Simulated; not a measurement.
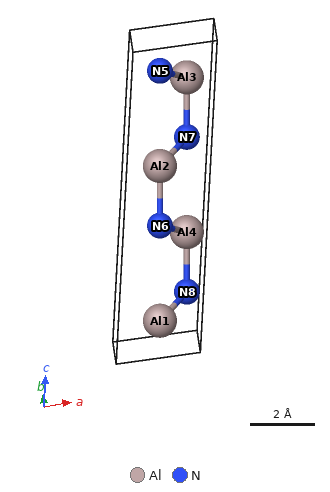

Figure 1. The input geometry of run A (ball-and-stick view of the cell of the calculation, set on other vectors, seen at an oblique angle; atoms are numbered from 1 in the order of the input). An atom can appear more than once, as a periodic image.

**What a change does: single-point calculation on AlN**

System: AlN (P1, 8 atoms in the cell).
Method of run A: DFT LDA, scalar-relativistic, plane waves, PAW, no spin polarisation.

The structure derives from an entry of the Crystallography Open Database. Text and figures count atoms from 1; the logs count them from 0 in places.

The input, run A:
```yaml
crystal:
  lattice:
    - [-3.1110021516, 0.0, 0.0]
    - [-1.5555010758, -2.6942068945, 0.0]
    - [-0.6222004303, 0.0, 9.956]
  atoms:
    - { symbol: Al, position: [0.1525833333, 0.3333333333, 0.90375] }
    - { symbol: Al, position: [0.2525833333, 0.3333333333, 0.40375] }
    - { symbol: Al, position: [0.6359166667, 0.6666666667, 0.15375] }
    - { symbol: Al, position: [0.5359166667, 0.6666666667, 0.65375] }
    - { symbol: "N", position: [0.3140833333, 0.3333333333, 0.09625] }
    - { symbol: "N", position: [0.2140833333, 0.3333333333, 0.59625] }
    - { symbol: "N", position: [0.5974166667, 0.6666666667, 0.34625] }
    - { symbol: "N", position: [0.4974166667, 0.6666666667, 0.84625] }
basis:
  ecutwfc: 420
kpoints:
  mp_grid: { grid: [8, 8, 3] }
hamiltonian:
  xc: lda
scf:
  occupations: { method: gaussian, width: 0.05 }
output:
  forces: true
  stress: true
  eigenvalues: true
```

Command:
```bash
dft run input.yaml --threads 2 --pin off --max-ram 5120MiB --backend cpu --events-out ev --progress --plain --runs-dir out
```

Hardware: 2 threads of Intel Xeon @ 2.50GHz (Skylake/Cascade Lake), 32 GiB of memory available, shared host.

Output, shortened to warnings, some set-up lines, iterations and results (run A):
```
Basis set: ecut = 420 eV, 1627 PW (Γ)
Symmetry: 1 space group operations
k-points: 98 of 192 (time reversal used)
Initial density: superposition of atomic densities (neutral atoms: chi_scale 0, normalization atom), corrected by the library's trained network
[...]
SCF iter   1: F=—  HF=-3558.974224 eV  |F-HF|=—  |Δ(HF+E_count)|=         —  Δρ=9.35e-3  dr2=8.54e-2  ethr=1.77e-3  ⟨swp⟩=6.6  Hψ=13323  notcnv=0  defer=10
SCF iter   2: F=—  HF=-3558.948979 eV  |F-HF|=—  |Δ(HF+E_count)|=   2.52e-2  Δρ=2.54e-3  dr2=3.57e-3  ethr=2.67e-4  ⟨swp⟩=3.0  Hψ=4925  notcnv=0  defer=342
SCF iter   3: F=—  HF=-3558.947726 eV  |F-HF|=—  |Δ(HF+E_count)|=   1.25e-3  Δρ=8.36e-4  dr2=3.22e-4  ethr=1.12e-5  ⟨swp⟩=2.0  Hψ=3242  notcnv=0  defer=244
SCF iter   4: F=—  HF=-3558.947601 eV  |F-HF|=—  |Δ(HF+E_count)|=   1.25e-4  Δρ=9.62e-5  dr2=1.07e-5  ethr=1.01e-6  ⟨swp⟩=2.5  Hψ=3490  notcnv=0  defer=244
SCF iter   5: F=—  HF=-3558.947598 eV  |F-HF|=—  |Δ(HF+E_count)|=   2.36e-6  Δρ=2.76e-5  dr2=5.33e-7  ethr=3.33e-8  ⟨swp⟩=2.0  Hψ=3184  notcnv=0  defer=244
SCF iter   6: F=-3558.947598 eV  HF=-3558.947598 eV  |F-HF|=6.29e-9  |Δ(HF+E_count)|=   1.34e-7  Δρ=5.57e-6  dr2=1.63e-8  ethr=3.13e-10  ⟨swp⟩=8.8  Hψ=10307  notcnv=0
SCF 1 converged in 6 iterations: F = -3558.947598 eV  dr2 = 1.63e-8
SCF converged after 6 iterations
Free energy (F): -3558.947598 eV
Harris-Foulkes:  -3558.947598 eV  (|F-HF|=6.29e-9)
Internal energy: -3558.947598 eV  (E = F + TS)
E sigma→0 (E₀):  -3558.947598 eV
Fermi energy:    9.059628 eV
--- Per-component energies (eV) ---
  E_band       = 54.185386
  E_kinetic    = 634.359664
  E_local      = -894.216040  (includes V_loc(G=0)·N_el)
  E_nonlocal   = 229.565197
  E_hartree    = 306.269199
  E_xc         = -401.956917
  E_vxc        = -429.828762  (∫ρ·V_xc dr)
  E_paw        = -2247.576191  (= ΣΔE_a)
  E_vpaw       = -98.233725  (= ΣTr[D̂ρ^β])
  E_aug_tail   = 0.000362  (compensation charges beyond the density's cutoff)
  E_ewald      = -1185.935915
  E_core_change = 0.543042  (= ΣΔE_core)
  E_smearing   = -0.000000  (= −TS)
  E_closure    = 0.000000  (closes the sum)
  Σ components = -3558.947598   (vs F -3558.947598, Δ=0.00e0)
--- Forces (eV/Å), atoms counted from 1 ---
  atom   1  Al    -1.06971467     0.18843406     0.28714423
  atom   2  Al     0.01531788     0.00013474     0.13689174
  atom   3  Al     0.20816518    -0.17067549     0.60512961
  atom   4  Al    -0.04577271    -0.02388037     0.11995705
  atom   5  N      1.09286975     0.20596318    -0.49845821
  atom   6  N     -0.00067410    -0.00856407    -0.15593444
  atom   7  N      0.03464662     0.01855820    -0.14286921
  atom   8  N     -0.23483736    -0.20996986    -0.35187115
  max |Σ_I F_I| component: 1.04e-5 eV/Å
--- Stress (GPa, compression-positive) ---
       -6.743720       0.828238       5.899263
        0.828239      -3.779754       0.538418
        5.899262       0.538418      -4.066663
  P = ⅓ Tr σ = -4.8634 GPa (-48.634 kbar)
```

The input of run B differs as follows (lines with − go, lines with + come):
```diff
-  xc: lda
+  xc: revpbe
+  convergence: { dr2_threshold: 1.0e-05 }
```

What does this change do to the results?

The total energies belong to different methods, so their difference says nothing on which is more stable or more accurate. The pressure goes from −4.86 to 6.30 GPa. The functional changes from LDA to revPBE. Along LDA, PBEsol, PBE and RPBE the binding weakens and the preferred volume grows, so the same cell is under more pressure with the later ones. The number of SCF iterations is the same.

Output, shortened to warnings, some set-up lines, iterations and results (run B):
```
Warning: scf.convergence.dr2_threshold = 1e-5 eV is looser than this run's default, which is 1e-7 eV or tighter. The error in the forces grows as the threshold's square root, so leave the key out unless less accurate forces are enough
Warning: output.stress: scf.convergence.dr2_threshold = 1e-5 eV is looser than the 8e-10 eV advised for a printed stress (1e-10 eV for each atom of the cell: 8). What an SCF threshold leaves in a stress goes as its square root, and in the free energy as the threshold itself, and one threshold admits the most on a small cell: of the crystals measured, under no hybrid functional and no lock of the …
Basis set: ecut = 420 eV, 1627 PW (Γ), exchange–correlation on 48×48×144 points (8 copies of the dense FFT grid, shifted against one another)
Symmetry: 1 space group operations
k-points: 98 of 192 (time reversal used)
Initial density: superposition of atomic densities (neutral atoms: chi_scale 0, normalization atom), corrected by the library's trained network
[...]
SCF iter   1: F=—  HF=-3709.129164 eV  |F-HF|=—  |Δ(HF+E_count)|=         —  Δρ=2.14e-3  dr2=3.87e-3  ethr=1.77e-3  ⟨swp⟩=6.6  Hψ=13290  notcnv=0  defer=12
SCF iter   2: F=—  HF=-3709.128468 eV  |F-HF|=—  |Δ(HF+E_count)|=   6.96e-4  Δρ=1.09e-3  dr2=7.40e-4  ethr=1.21e-5  ⟨swp⟩=2.6  Hψ=4242  notcnv=0  defer=52
SCF iter   3: F=—  HF=-3709.128469 eV  |F-HF|=—  |Δ(HF+E_count)|=   1.55e-6  Δρ=1.95e-4  dr2=3.71e-5  ethr=2.31e-6  ⟨swp⟩=2.9  Hψ=3511  notcnv=0  defer=8
SCF iter   4: F=-3709.128464 eV  HF=-3709.128465 eV  |F-HF|=7.25e-7  |Δ(HF+E_count)|=   4.48e-6  Δρ=5.24e-5  dr2=2.31e-6  ethr=1.16e-7  ⟨swp⟩=2.0  Hψ=3192  notcnv=0  defer=8
SCF iter   5: F=-3709.128465 eV  HF=-3709.128465 eV  |F-HF|=8.07e-8  |Δ(HF+E_count)|=   5.52e-8  Δρ=1.97e-5  dr2=2.83e-7  ethr=7.23e-9  ⟨swp⟩=2.0  Hψ=3188  notcnv=0  defer=8
SCF iter   6: F=-3709.128465 eV  HF=-3709.128465 eV  |F-HF|=8.50e-9  |Δ(HF+E_count)|=   3.06e-8  Δρ=4.56e-6  dr2=9.90e-9  ethr=8.85e-10  ⟨swp⟩=6.0  Hψ=8376  notcnv=0
SCF 1 converged in 6 iterations: F = -3709.128465 eV  dr2 = 9.90e-9
SCF converged after 6 iterations
Free energy (F): -3709.128465 eV
Harris-Foulkes:  -3709.128465 eV  (|F-HF|=8.50e-9)
Internal energy: -3709.128465 eV  (E = F + TS)
E sigma→0 (E₀):  -3709.128465 eV
Fermi energy:    9.446425 eV
--- Per-component energies (eV) ---
  E_band       = 65.148268
  E_kinetic    = 637.991935
  E_local      = -889.746171  (includes V_loc(G=0)·N_el)
  E_nonlocal   = 218.404462
  E_hartree    = 310.553337
  E_xc         = -408.376083
  E_vxc        = -432.052942  (∫ρ·V_xc dr)
  E_paw        = -2391.907579  (= ΣΔE_a)
  E_vpaw       = -90.556296  (= ΣTr[D̂ρ^β])
  E_aug_tail   = 0.000393  (compensation charges beyond the density's cutoff)
  E_ewald      = -1185.935915
  E_core_change = -0.112844  (= ΣΔE_core)
  E_smearing   = -0.000000  (= −TS)
  E_closure    = -0.000000  (closes the sum)
  Σ components = -3709.128465   (vs F -3709.128465, Δ=0.00e0)
--- Forces (eV/Å), atoms counted from 1 ---
  atom   1  Al    -1.02269750     0.19472917     0.33831912
  atom   2  Al     0.01576028     0.00019963     0.13147700
  atom   3  Al     0.21640511    -0.17656560     0.61412847
  atom   4  Al    -0.04619552    -0.02377799     0.11585810
  atom   5  N      1.04543929     0.21472298    -0.55034869
  atom   6  N     -0.00083879    -0.00869583    -0.15217542
  atom   7  N      0.03467839     0.01858528    -0.13794974
  atom   8  N     -0.24253391    -0.21921061    -0.35936826
  max |Σ_I F_I| component: 5.94e-5 eV/Å
--- Stress (GPa, compression-positive) ---
        4.698483       0.872463       5.783341
        0.872491       7.615693       0.553459
        5.783341       0.553490       6.574811
  P = ⅓ Tr σ = 6.2963 GPa (62.963 kbar)
```

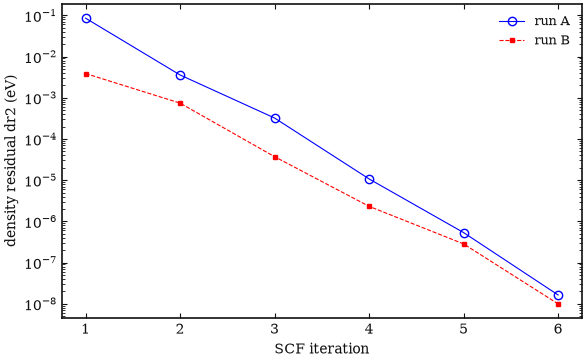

Figure 2. Convergence of the two runs: density residual dr2 against the SCF iteration. Run A takes 6 iterations in all, and run B takes 6.

The two runs side by side:

```tsv
quantity	run A	run B
outcome	converged	converged
free energy per atom (eV)	−444.8684	−463.6411
gap on the mesh (eV)	3.77	3.76
pressure (GPa)	−4.86	6.30
largest force (eV/Å)	1.219	1.201
SCF iterations	6	6
irreducible k-points	98	98
plane waves at Γ	1627	1627
wall time (shared host)	9 s	10 s
```

For run B: These settings are looser than, or depart from, a standard set-up, so the numbers are not reference values for this system. Warnings: the SCF threshold is loose for the printed forces; the SCF threshold is looser than advised for the printed stress. The mesh needn't hold the band edges, so the true gap of this method can differ.
